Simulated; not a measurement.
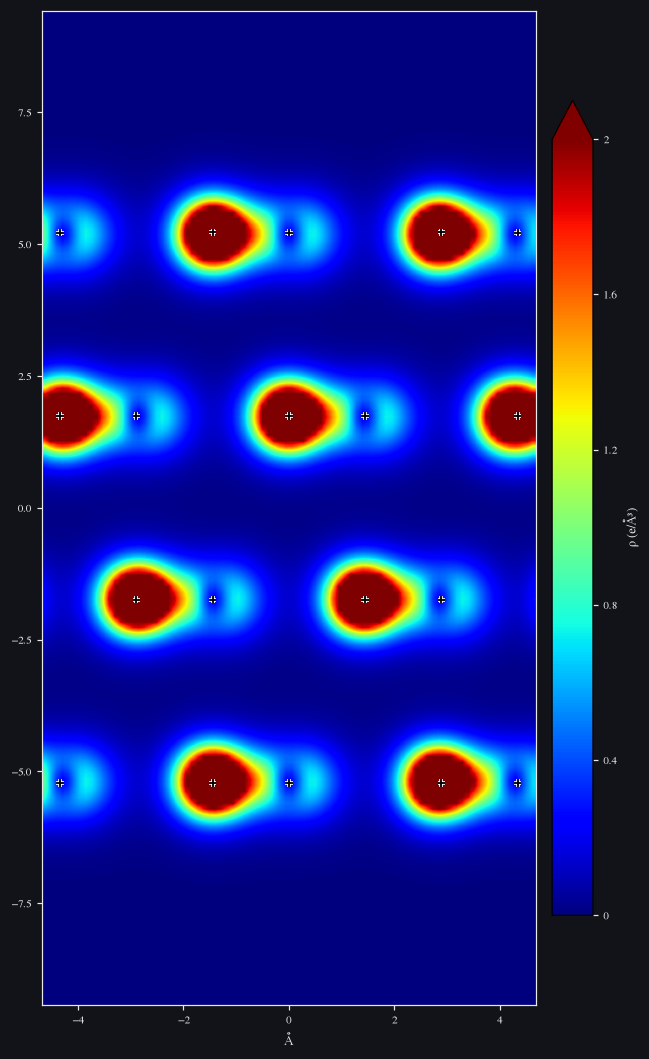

The valence electron density on a plane through atoms (crosses mark nuclei in the plane).

These are results of DFT PBEsol, scalar-relativistic, plane waves, PAW, not measurements.

Candidates:
A. BN (slab), a = 2.50 Å, b = 2.50 Å, c = 25.45 Å, α = 90.00°, β = 90.00°, γ = 120.00°. 
B. Al5P4 (slab), a = 3.87 Å, b = 3.87 Å, c = 25.94 Å, α = 90.00°, β = 90.00°, γ = 90.00°. Computed without spin polarisation.
C. AlGaN2, a = 3.21 Å, b = 3.21 Å, c = 5.20 Å, α = 90.00°, β = 90.00°, γ = 120.00°. Space group P3m1; a structure from a database of computed crystals, not necessarily the ambient phase; changed on purpose from its base cell (equal strain along all axes, cell held, atoms relaxed: +2.0 %); computed pressure about −10 GPa in this cell.

> Which system is this?

Candidate A: BN on the (110) plane of the calculation cell, a cut from vacuum to vacuum, which holds B and N. B–N (1.45 Å): the density is about 1.8 e/Å³ at the midpoint.

Wall times: PBEsol single point (2 runs, 8 to 9 atoms), 10 to 27 s each; PBEsol relaxation (4 atoms), 25 s. They ran on one thread of Arm Neoverse V2. The times give a sense of scale, and aren't a controlled comparison. The hosts were shared with other jobs. The program was a development build.
